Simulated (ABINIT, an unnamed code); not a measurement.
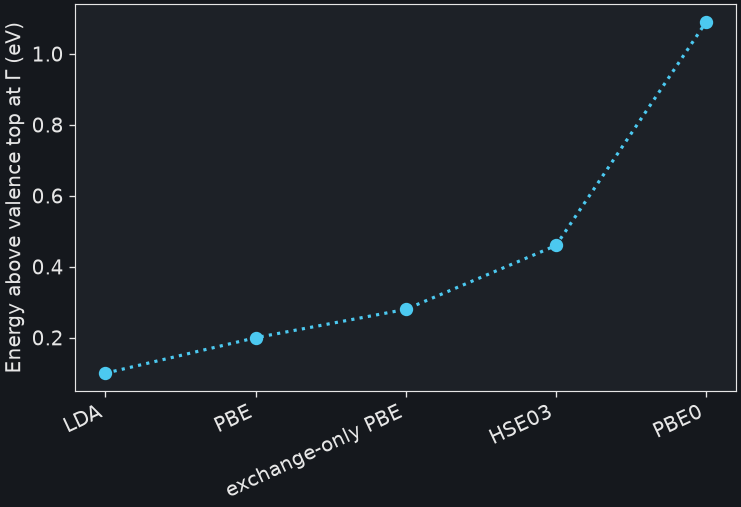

Lowest conduction level at Γ, counted from the valence-band top at Γ, by several methods on one cell of TlBiSe2, space group R-3m (No. 166), 4 atoms in the primitive cell; a = 4.282 Å, c = 22.755 Å (hexagonal axes). All runs are without spin-orbit coupling and carry no moments.

How do the methods rank at Γ?

Answer. From low to high: LDA 0.10, PBE 0.20, exchange-only PBE 0.28, HSE03 0.46, PBE0 1.09 eV.

| method | program | Γ (eV) |
| --- | --- | --- |
| LDA | ABINIT | 0.10 |
| PBE | unnamed code | 0.20 |
| exchange-only PBE | unnamed code | 0.28 |
| HSE03 | unnamed code | 0.46 |
| PBE0 | unnamed code | 1.09 |

Settings. LDA: JTH PAW LDA v2.0, 6×6×6 k mesh, 463 eV cutoff, Fermi-Dirac smearing of 0.05 eV (ABINIT 10.8.3 (patched build)). PBE: unnamed-code PAW, 7×7×7 k mesh, 420 eV cutoff, Gaussian smearing of 0.029 eV (unnamed code). exchange-only PBE: unnamed-code PAW, 7×7×7 k mesh, 420 eV cutoff, Fermi-Dirac smearing of 0.05 eV (unnamed code). HSE03: unnamed-code PAW, 4×4×4 k mesh, 420 eV cutoff, Fermi-Dirac smearing of 0.05 eV (unnamed code). PBE0: unnamed-code PAW, 4×4×4 k mesh, 420 eV cutoff, Fermi-Dirac smearing of 0.05 eV (unnamed code).

These are five of the 18 methods that were run on this cell. The runs come from different programs and meshes, which adds differences of its own. With spin-orbit coupling the bands at Γ invert, which makes this a topological insulator. The cell comes from a database of computed structures, and whether it is the stable form of this composition wasn't checked. Spin-orbit coupling is left out, which matters for Bi, Tl and Se. exchange-only PBE, HSE03 and PBE0: the PAW data sets were made with another functional. HSE03 and PBE0: the k mesh is coarse, so the values aren't converged, least of all with exact exchange.

Timing: timed runs behind this (inputs of 4 atoms), on various Arm Neoverse and Intel Xeon processors. Among them: PBE single point in the unnamed code, 7.4 s on 2 threads; PBE0 band structure in the unnamed code, 22 min on 2 threads; HSE03 band structure in the unnamed code, 29 min on 2 threads. Each time covers all that its run computed. The hosts were shared with other jobs. The unnamed code was a development build.
